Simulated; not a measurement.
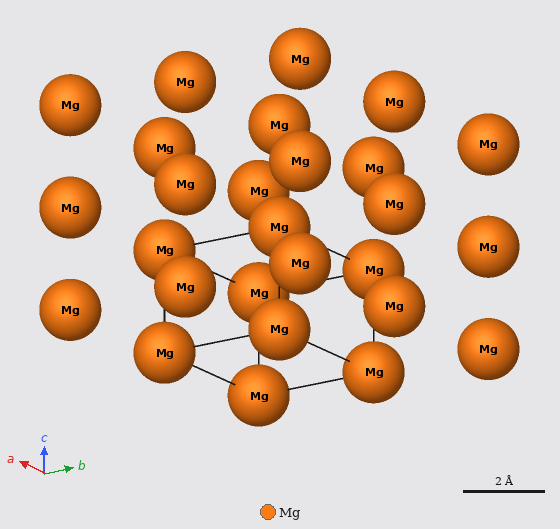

This is a symmetric starting cell of Mg. The picture is a spheres-only view of the cell of the calculation, repeated 2 × 2 × 2 with one cell outlined, seen from a free direction.

Theory: DFT r2SCAN, scalar-relativistic, plane waves, PAW. Set-up: plane-wave cutoff 500 eV; k-point mesh 15 × 15 × 14; occupations gaussian; smearing width 0.1 eV; no spin polarisation.

The variant: The cell is strained by −6.0 % along c and +3.0 % across it (volume −0.2 %), the atoms keeping their fractional coordinates. No relaxation follows. The starting cell wasn't computed here and needn't be at equilibrium, so the pressure needn't be due to the change alone.

Input
```yaml
crystal:
  lattice:
    - [3.1421443275, 0.0, 0.0]
    - [-1.5710721638, 2.72117681, 0.0]
    - [0.0, 0.0, 2.8624822479]
  atoms:
    - { symbol: Mg, position: [0.0, 0.0, 0.0] }
basis:
  ecutwfc: 500
kpoints:
  mp_grid: { grid: [15, 15, 14] }
hamiltonian:
  xc: r2scan
scf:
  occupations: { method: gaussian, width: 0.1 }
output:
  forces: true
  stress: true
  eigenvalues: true
  populations: true
```

Run as
```bash
dft run input.yaml --threads 1 --pin off --max-ram 1331MiB --backend cpu --events-out ev --progress --plain --runs-dir out
```

> What is the effect?

Among the bonded contacts that change: Mg–Mg 3.049 → 2.862 to 3.142 Å. The space group stays P6/mmm (No. 191). The pressure is 0.4 GPa (not all of it need come from the change, since the unchanged cell can be under pressure at this level too). The principal stresses (compression positive) are 5.4 GPa along c and −2.1 GPa across it. All forces vanish by symmetry.

Drawn alike, the variant:

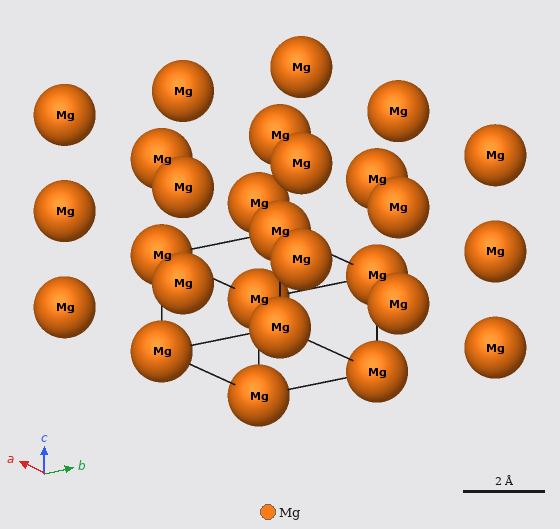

Run time: the r2SCAN single point behind this took 12 s of wall time on one thread (processor not recorded). The program was a development build.
